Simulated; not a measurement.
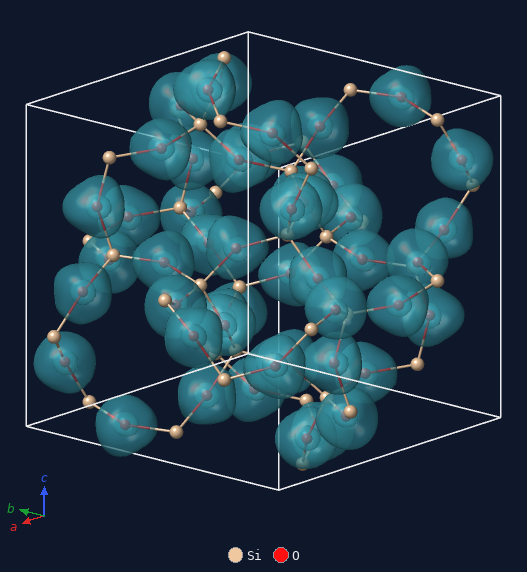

SiO2. Isosurface of the ELF at 0.7 (cyan), seen at an oblique angle. Core shells and regions of very low density are left out. Sticks mark near contacts.

Space group Ia-3d; a cell that goes back to a database of computed crystals (as listed there, or changed since), not necessarily the ambient phase; computed pressure about 5 GPa in this cell.

The calculation used DFT, PBE, plane-wave PAW, default files, scalar-relativistic.

In a PAW calculation such maps are meaningful between the atoms, not at the nuclei.

> Where are the electrons localised?

At this value the surface marks out 48 regions on O in which the atom's valence shell and bonds are merged, counted in one cell of 72 atoms. Regions shared between cells count once. Profiles from the grid: Si–O (1.61 Å): the ELF peaks at about 0.85 between the atoms: a shared but strongly polarised pair.

Timing: a run of the calculation behind this (36 atoms in its input) took 69 s (wall time) on one thread of Arm Neoverse V1. The host was shared, and the program was a development build.
